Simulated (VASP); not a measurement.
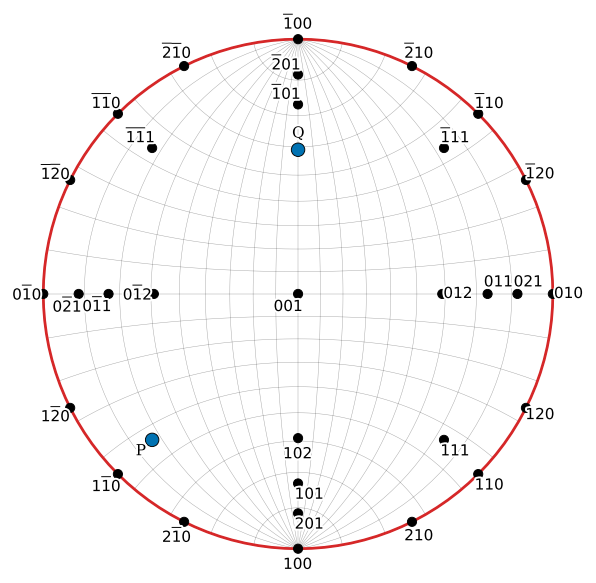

Stereographic projection of plane normals (upper hemisphere) centred on (0 0 1). Crystal: Sr2MoO4, a cell listed in the Materials Project, as set up for an electronic-structure calculation. The drawing is computed from the coordinates (standard cell, symmetry found to 0.002 Å).

a = 3.894 Å, b = 3.894 Å, c = 12.967 Å, α = 90.00°, β = 90.00°, γ = 90.00°.

Question: Index the poles marked P, Q.

Answer: P is (1 −1 1), 78.0° from the centre; Q is (−1 0 2), 59.0° from the centre.

Question: Which zone does the coloured great circle trace?

Answer: The zone [0 0 1]: its poles satisfy l = 0.

Question: What is the angle between the normals of (1 0 0) and (−1 −1 1), and what are their d_hkl = 1/|g|?

Answer: 133.8°; d = 3.894 Å and 2.693 Å.

Timing: the PBE single point behind this (7 atoms in its input) took 11 min on one MPI rank of Intel Xeon 6975P-C (Granite Rapids). Command: `mpirun -np 1 vasp_std > vasp.out`. The host was shared, so the time is rough.
